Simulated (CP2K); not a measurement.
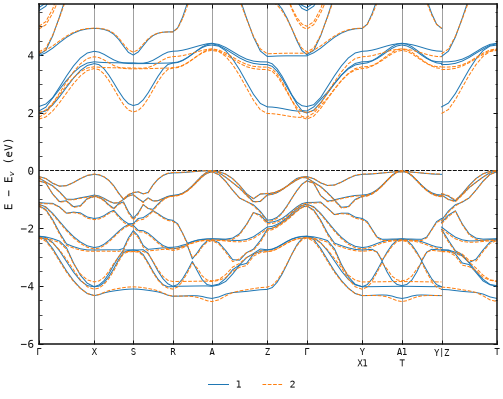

Band structures of BaTiO₃, space group Amm2, 5 atoms in the primitive cell (a = 3.99 Å, b = 4.02 Å, c = 4.02 Å, α = 89.83°, β = 90.00°, γ = 90.00°), by two methods on the same cell. Each is counted from its own valence-band top.

Which curve is which? The methods: LDA, TB-mBJ.

1 is TB-mBJ; 2 is LDA. TB-mBJ gives a gap of 1.99 eV along the path and LDA gives a gap of 1.78 eV along the path.

Settings. TB-mBJ: POTENTIAL_UZH Ba GTH-PBE-q10, Ti GTH-PBE-q12, O GTH-PBE-q6; DZVP-MOLOPT-PBE-GTH basis, no spin polarisation, no spin-orbit coupling, 7×7×7 k mesh, Fermi-Dirac smearing of 0.05 eV (CP2K 2026.2). LDA: GTH_POTENTIALS Ba GTH-PADE-q10, Ti GTH-PADE-q12, O GTH-PADE-q6; TZVP-MOLOPT-PBE-GTH basis, no spin polarisation, no spin-orbit coupling, 7×7×7 k mesh, Fermi-Dirac smearing of 0.026 eV (CP2K 2026.2).

In reduced coordinates of the cell that was run, X is (0, 0.499, −0.499), S is (0, 0, −0.5), R is (−0.5, 0, −0.5), A is (−0.5, 0.499, −0.499), Z is (−0.5, 0, 0), Y is (0, −0.5, −0.5), X1 is (0, −0.499, −0.501), A1 is (−0.5, −0.499, −0.501) and T is (−0.5, −0.5, −0.5). Bands are joined in order of energy. The basis of atomic orbitals isn't converged, which shifts gaps and empty levels. TB-mBJ: this is a model potential without an energy functional, so only levels have meaning. TB-mBJ: the potentials were made for another functional. TB-mBJ: with pseudopotentials the parameter c of TB-mBJ lacks the core density, which can leave the gap too small. LDA, GGA and most meta-GGA functionals understate gaps.

Wall-clock times with 5 atoms in the input: LDA band structure, 85 s on 3 MPI ranks of Arm Neoverse V2; TB-mBJ band structure, 6.1 min on 4 MPI ranks of Arm Neoverse V1. Launch command of the longer: `OMP_NUM_THREADS=1 mpirun -n 4 cp2k.psmp -i batio3_bands.inp -o batio3_bands.out`. This isn't a like-for-like benchmark. The hosts were shared with other jobs, which can slow a run.
